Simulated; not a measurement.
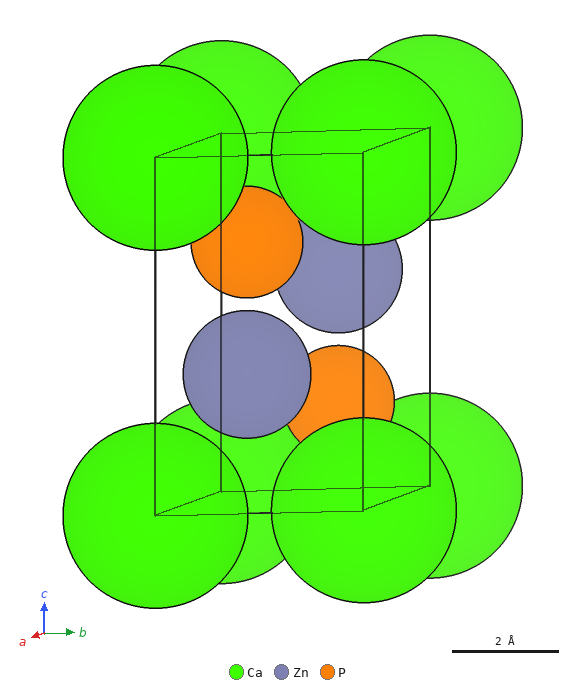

Space-filling drawing of the structure, looking slightly off an axis. The parallelepiped is the unit cell.

CaZn2P2, a = 4.014 Å, b = 4.028 Å, c = 6.811 Å, α = 90.00°, β = 90.00°, γ = 120.35°. Strictly the space group is P-1 (No. 2, within 0.01 Å). It is a distorted form of a primitive hexagonal structure, space group P-3m1 (No. 164) within 0.25 Å: CaAl₂Si₂ type. The model was built from a structure as deposited in the Crystallography Open Database. The cell was then strained or its atoms displaced on purpose. It went into a calculation with the program.

This one geometry was computed with an electronic-structure code (DFT, plane waves, PAW) at three levels of theory: r2SCAN, PBE and HSE06. It was relaxed with r2SCAN and then strained.

Question: How does the band gap change with the level of theory?

Answer: PBE: a gap of 0.77 eV, indirect; r2SCAN: a gap of 1.05 eV, indirect; HSE06: a gap of 1.45 eV, indirect.

Question: Collect the results in a table.

Answer:
| level | cutoff (eV) | k-mesh of the run's cell | gap (eV) | pressure (GPa) |
| --- | --- | --- | --- | --- |
| r2SCAN | 500 | 12×12×4 | 1.05 | 0.0 |
| PBE | 420 | 12×12×4 | 0.77 | 1.4 |
| HSE06 | 420 | 6×6×2 | 1.45 | 1.3 |

Gaps are taken on the k-mesh or band path of each run.

Wall times with 5 atoms in the input: PBE single point, 15 s; r2SCAN single point, 40 s; HSE06 single point, 95 s. They ran on 4 threads of Arm Neoverse V1. Launch command: `dft run input.yaml --threads 4 --pin off --max-ram 4608MiB --backend cpu --events-out ev --progress --plain --runs-dir out`. Each time covers all that its run computed. The hosts were shared, and the program was a development build.
